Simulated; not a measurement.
# In16BSe15: one change and its effect

System: In16BSe15 (defect cell, 32 atoms in the cell).
Method of the first run: DFT PBE, scalar-relativistic, plane waves, PAW, spin-polarised.

The structure derives from an entry of the Crystallography Open Database. Text and figures count atoms from 1; the logs count them from 0 in places.

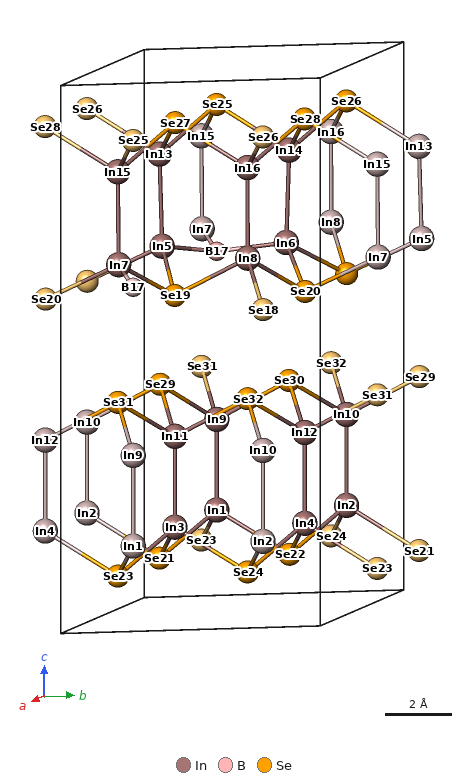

The structure (ball-and-stick view of the cell of the calculation, seen slightly off an axis; neighbours outside the cell are drawn fainter; atoms are numbered from 1 in the order of the input). An atom can appear more than once, as a periodic image. Near neighbours in the periodic cell (some may lie outside the picture): In has 1 In at 2.80 to 2.86 Å and 3 Se at 2.66 to 2.68 Å; In has 1 B at 2.27 Å, 1 In at 2.86 Å and 2 Se at 2.66 Å; B has 3 In at 2.27 Å; Se has 3 In at 2.66 to 2.68 Å.

### The input, the first run
```yaml
crystal:
  lattice:
    - [8.1, 0.0, 0.0]
    - [-4.05, 7.014806, 0.0]
    - [0.0, 0.0, 16.93]
  atoms:
    - { symbol: In, position: [0.1668577426, 0.3333804849, 0.1661049776] }
    - { symbol: In, position: [0.1673108475, 0.833620542, 0.1676169555] }
    - { symbol: In, position: [0.6665698314, 0.3329164401, 0.1675615776] }
    - { symbol: In, position: [0.6665521602, 0.8335725064, 0.1675977338] }
    - { symbol: In, position: [0.3275110846, 0.1745979987, 0.6603722937], spin: 0.2 }
    - { symbol: In, position: [0.3264935234, 0.6526800815, 0.6602063017], spin: 0.2 }
    - { symbol: In, position: [0.8481521999, 0.1745676772, 0.6607310799], spin: 0.2 }
    - { symbol: In, position: [0.833745829, 0.6671577542, 0.6648851731] }
    - { symbol: In, position: [0.1668821663, 0.3333886297, 0.331441437] }
    - { symbol: In, position: [0.1672459659, 0.8336119398, 0.3334554435] }
    - { symbol: In, position: [0.6666917759, 0.3330792321, 0.3334016409] }
    - { symbol: In, position: [0.6666774382, 0.8335574444, 0.3334183355] }
    - { symbol: In, position: [0.3341859348, 0.166389096, 0.8290731293] }
    - { symbol: In, position: [0.3333300073, 0.6659091043, 0.8291177429] }
    - { symbol: In, position: [0.8333548213, 0.1664174835, 0.829398326] }
    - { symbol: In, position: [0.8337444243, 0.6664985961, 0.8302702238] }
    - { symbol: B, position: [0.1672567279, 0.3333796131, 0.6382392465], spin: 0.22 }
    - { symbol: Se, position: [0.1687942919, 0.8346377674, 0.5906376086] }
    - { symbol: Se, position: [0.6668276413, 0.3322515397, 0.5904614473] }
    - { symbol: Se, position: [0.666551855, 0.8348991462, 0.5907308037] }
    - { symbol: Se, position: [0.3339554335, 0.1661659254, 0.0915367109] }
    - { symbol: Se, position: [0.3339631818, 0.667705619, 0.0915549327] }
    - { symbol: Se, position: [0.8325025277, 0.1661851226, 0.0915693053] }
    - { symbol: Se, position: [0.8335377196, 0.6667666713, 0.0922472748] }
    - { symbol: Se, position: [0.1670307639, 0.3326370218, 0.9062135804] }
    - { symbol: Se, position: [0.1664378038, 0.8326611746, 0.9056507] }
    - { symbol: Se, position: [0.6675779916, 0.3342017336, 0.9059676213] }
    - { symbol: Se, position: [0.6669998461, 0.8324699684, 0.9056731886] }
    - { symbol: Se, position: [0.3323916842, 0.1679855823, 0.4087607622] }
    - { symbol: Se, position: [0.3323527165, 0.6643321338, 0.4087465734] }
    - { symbol: Se, position: [0.8358993665, 0.167923349, 0.4086980519] }
    - { symbol: Se, position: [0.8335285158, 0.6667468848, 0.4083765277] }
magnetization:
  spin_polarized: true
basis:
  ecutwfc: 420
  fft_grid_basis: typed
kpoints:
  mp_grid: { grid: [3, 3, 1] }
hamiltonian:
  xc: pbe
  pseudopotentials: { kind: paw }
scf:
  occupations: { method: gaussian, width: 0.05 }
output:
  forces: true
  stress: false
  eigenvalues: true
  bader: true
  write_density: true
  volumetric_format: npy
  populations: true
```

Command:
```bash
dft run input.yaml --threads 4 --pin off --max-ram 10240MiB --backend cpu --events-out ev --progress --plain --runs-dir out
```

Hardware: 4 threads of AMD EPYC (Zen 3), 32 GiB of memory available, shared host.

### Output, shortened to warnings, some set-up lines, iterations and results (the first run)
```
Basis set: ecut = 420 eV, 18855 PW (Γ), exchange–correlation on 120×120×240 points (8 copies of the dense FFT grid, shifted against one another)
Symmetry: 1 space group operations
k-points: 5 of 9 (time reversal used)
[...]
SCF iter   1: F=—  HF=-171776.525643 eV  |F-HF|=—  |Δ(HF+E_count)|=         —  Δρ=2.01e-2 (↑1.88e-2 ↓2.01e-2)  dr2=5.26e1  dr2_m=7.18e-2  M=0.402 μB ∫|m|=0.428 μB  β_m=0.30  …
SCF iter   2: F=—  HF=-171773.361137 eV  |F-HF|=—  |Δ(HF+E_count)|=    3.16e0  Δρ=1.35e-2 (↑1.24e-2 ↓1.35e-2)  dr2=2.41e1  dr2_m=3.63e-2  M=0.229 μB ∫|m|=0.273 μB  β_m=0.30  …
SCF iter   3: F=—  HF=-171770.117695 eV  |F-HF|=—  |Δ(HF+E_count)|=    3.24e0  Δρ=5.27e-3 (↑5.07e-3 ↓5.27e-3)  dr2=3.42e0  dr2_m=1.69e-2  M=0.355 μB ∫|m|=0.363 μB  β_m=0.30  …
SCF iter   4: F=—  HF=-171769.647552 eV  |F-HF|=—  |Δ(HF+E_count)|=   4.70e-1  Δρ=3.63e-3 (↑3.63e-3 ↓3.59e-3)  dr2=7.96e-1  dr2_m=8.57e-3  M=0.370 μB ∫|m|=0.387 μB  β_m=0.30  …
SCF iter   5: F=—  HF=-171769.566011 eV  |F-HF|=—  |Δ(HF+E_count)|=   8.15e-2  Δρ=1.59e-3 (↑1.59e-3 ↓1.54e-3)  dr2=2.12e-1  dr2_m=4.45e-3  M=0.475 μB ∫|m|=0.483 μB  β_m=0.30  …
[... 14 lines ...]
SCF iter  20: F=—  HF=-171769.600117 eV  |F-HF|=—  |Δ(HF+E_count)|=   2.00e-6  Δρ=2.40e-6 (↑2.32e-6 ↓2.40e-6)  dr2=9.71e-8  dr2_m=3.89e-8  M=0.994 μB ∫|m|=1.037 μB  β_m=0.72  …
SCF iter  21: F=—  HF=-171769.600117 eV  |F-HF|=—  |Δ(HF+E_count)|=   5.87e-8  Δρ=9.23e-7 (↑9.23e-7 ↓8.27e-7)  dr2=2.54e-8  dr2_m=5.13e-9  M=0.994 μB ∫|m|=1.037 μB  β_m=0.84  …
SCF iter  22: F=—  HF=-171769.600117 eV  |F-HF|=—  |Δ(HF+E_count)|=   2.35e-8  Δρ=4.08e-7 (↑3.96e-7 ↓4.08e-7)  dr2=4.54e-9  dr2_m=1.12e-9  M=0.994 μB ∫|m|=1.037 μB  β_m=0.91  …
SCF iter  23: F=-171769.600117 eV  HF=-171769.600117 eV  |F-HF|=1.16e-10  |Δ(HF+E_count)|=   5.97e-9  Δρ=1.99e-7 (↑1.69e-7 ↓1.99e-7)  dr2=1.23e-9  dr2_m=2.32e-10  M=0.994 μB …
SCF 1 converged in 23 iterations: F = -171769.600117 eV  dr2 = 1.23e-9
SCF converged after 23 iterations
Magnetization: 0.9939 μB (225.9969 up, 225.0031 down)
Absolute magnetization: 1.0292 μB (∫|ρ↑−ρ↓|, with the PAW one-centre terms)
Spin contamination: 0.0037 ħ² per cell (⟨S²⟩ above its minimum at these occupations)
Per-site moments (μB) at R_I (Å): [(0.0003194777286456107, 1.0986031924846547), (0.0002867221240842143, 1.0991910212079699), (0.00029237168680645793, 1.0991853921456771), (0.000278007672121933, 1.0991814245867768), (0.01464899924505737, 0.9360186620232285), (0.01530895924374578, …
Free energy (F): -171769.600117 eV
Harris-Foulkes:  -171769.600117 eV  (|F-HF|=1.16e-10)
Internal energy: -171769.589285 eV  (E = F + TS)
E sigma→0 (E₀):  -171769.594701 eV
Entropy (-TS):   -0.010831 eV (-0.338 meV/atom)
Fermi energy:    6.444608 eV
--- Per-component energies (eV) ---
  E_band       = -7131.077499
  E_kinetic    = 5696.873743
  E_local      = -62552.948496  (includes V_loc(G=0)·N_el)
  E_nonlocal   = -3048.049871
  E_hartree    = 28717.417895
  E_xc         = -5031.756993
  E_vxc        = -3087.828586  (∫ρ·V_xc dr)
  E_paw        = -95227.733337  (= ΣΔE_a)
  E_vpaw       = -1573.952683  (= ΣTr[D̂ρ^β])
  E_aug_tail   = -0.008623  (compensation charges beyond the density's cutoff)
  E_ewald      = -40323.383603
  E_smearing   = -0.010831  (= −TS)
  E_closure    = -0.000000  (closes the sum)
  Σ components = -171769.600117   (vs F -171769.600117, Δ=0.00e0)
--- Forces (eV/Å), atoms counted from 1 ---
  atom   1  In    -0.00010463    -0.00030919    -0.00999422
[...]
```

The second run used a changed input.

### The two runs side by side

| quantity | the first run | the second run |
| --- | --- | --- |
| outcome | converged | converged |
| free energy per atom (eV) | −5367.8000 | −5367.5903 |
| net moment of the cell (μB) | 0.99 | 0.00 |
| absolute moment of the cell (μB) | 1.03 | 0.00 |
| largest force (eV/Å) | 0.018 | 0.492 |
| SCF iterations | 23 | 16 |
| irreducible k-points | 5 | 5 |
| plane waves at Γ | 18855 | 18855 |
| wall time (shared host) | 5.9 min | 4.8 min |

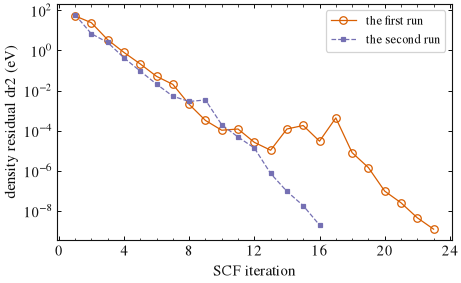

Convergence of the two runs: density residual dr2 against the SCF iteration. The first run takes 23 iterations in all, and the second run takes 16.

What was changed in the input?

The change (lines with − go, lines with + come):
```diff
+total_charge: -1
```

The total energies belong to different systems, so their difference says nothing on which is more stable or more accurate. The net moment of the cell goes from 0.99 to 0.00 μB. The largest force goes from 0.018 to 0.492 eV/Å. A charged cell is computed with a uniform neutralising background, so its energy and pressure depend on the cell and aren't those of a real crystal. The SCF takes 16 iterations against 23.

### Output, shortened to warnings, some set-up lines, iterations and results (the second run)
```
WARN: the starting moments were not kept: the SCF closed with an absolute magnetisation of 2.8e-5 μB, where they sum to 0.82 μB in size (4 sites). That is at most 0.1 of that sum. Measured as dr2_m measures the in/out step, that magnetisation stands 7.2e-11 eV from none, at or under the dr2_threshold of 1.0e-7 eV: it is no larger than a step whose dr2_m would equal this threshold. The system may …
Basis set: ecut = 420 eV, 18855 PW (Γ), exchange–correlation on 120×120×240 points (8 copies of the dense FFT grid, shifted against one another)
Symmetry: 1 space group operations
k-points: 5 of 9 (time reversal used)
[...]
SCF iter   1: F=—  HF=-171770.813437 eV  |F-HF|=—  |Δ(HF+E_count)|=         —  Δρ=2.04e-2 (↑1.89e-2 ↓2.04e-2)  dr2=6.01e1  dr2_m=7.39e-2  M=0.032 μB ∫|m|=0.170 μB  β_m=0.30  …
SCF iter   2: F=—  HF=-171764.179988 eV  |F-HF|=—  |Δ(HF+E_count)|=    6.63e0  Δρ=1.13e-2 (↑1.07e-2 ↓1.13e-2)  dr2=6.80e0  dr2_m=3.80e-2  M=0.000 μB ∫|m|=0.102 μB  β_m=0.30  …
SCF iter   3: F=—  HF=-171763.359592 eV  |F-HF|=—  |Δ(HF+E_count)|=   8.20e-1  Δρ=8.02e-3 (↑7.65e-3 ↓8.02e-3)  dr2=2.50e0  dr2_m=1.91e-2  M=0.000 μB ∫|m|=0.083 μB  β_m=0.30  …
SCF iter   4: F=—  HF=-171762.904829 eV  |F-HF|=—  |Δ(HF+E_count)|=   4.55e-1  Δρ=3.45e-3 (↑3.35e-3 ↓3.45e-3)  dr2=4.28e-1  dr2_m=9.48e-3  M=0.010 μB ∫|m|=0.065 μB  β_m=0.30  …
SCF iter   5: F=—  HF=-171762.869994 eV  |F-HF|=—  |Δ(HF+E_count)|=   3.48e-2  Δρ=1.34e-3 (↑1.34e-3 ↓1.17e-3)  dr2=9.29e-2  dr2_m=4.41e-3  M=0.054 μB ∫|m|=0.063 μB  β_m=0.30  …
[... 7 lines ...]
SCF iter  13: F=—  HF=-171762.888811 eV  |F-HF|=—  |Δ(HF+E_count)|=   9.78e-7  Δρ=3.31e-6 (↑3.11e-6 ↓3.31e-6)  dr2=7.37e-7  dr2_m=2.43e-8  M=0.000 μB ∫|m|=0.001 μB  β_m=0.71  …
SCF iter  14: F=—  HF=-171762.888811 eV  |F-HF|=—  |Δ(HF+E_count)|=   6.45e-7  Δρ=1.43e-6 (↑1.42e-6 ↓1.43e-6)  dr2=9.37e-8  dr2_m=5.91e-9  M=0.000 μB ∫|m|=0.000 μB  β_m=0.78  …
SCF iter  15: F=—  HF=-171762.888811 eV  |F-HF|=—  |Δ(HF+E_count)|=   1.97e-7  Δρ=6.26e-7 (↑5.18e-7 ↓6.26e-7)  dr2=1.83e-8  dr2_m=9.22e-10  M=0.000 μB ∫|m|=0.000 μB  β_m=0.81 …
SCF iter  16: F=-171762.888812 eV  HF=-171762.888812 eV  |F-HF|=1.02e-9  |Δ(HF+E_count)|=   2.83e-8  Δρ=1.95e-7 (↑1.95e-7 ↓1.63e-7)  dr2=1.97e-9  dr2_m=9.07e-11  M=0.000 μB …
SCF 1 converged in 16 iterations: F = -171762.888812 eV  dr2 = 1.97e-9
WARN: the starting moments were not kept: the SCF closed with an absolute magnetisation of 2.8e-5 μB, where they sum to 0.82 μB in size (4 sites). That is at most 0.1 of that sum. Measured as dr2_m measures the in/out step, that magnetisation stands 7.2e-11 eV from none, at or under the …
SCF converged after 16 iterations
Magnetization: 0.0000 μB (226.0000 up, 226.0000 down)
Absolute magnetization: 0.0000 μB (∫|ρ↑−ρ↓|, with the PAW one-centre terms)
Spin contamination: 0.0000 ħ² per cell (⟨S²⟩ above its minimum at these occupations)
[...]
```

For the second run: Warnings: some starting moments were not kept. The cell is charged and computed with a neutralising background, so its energy and pressure depend on the cell and aren't those of a real crystal.
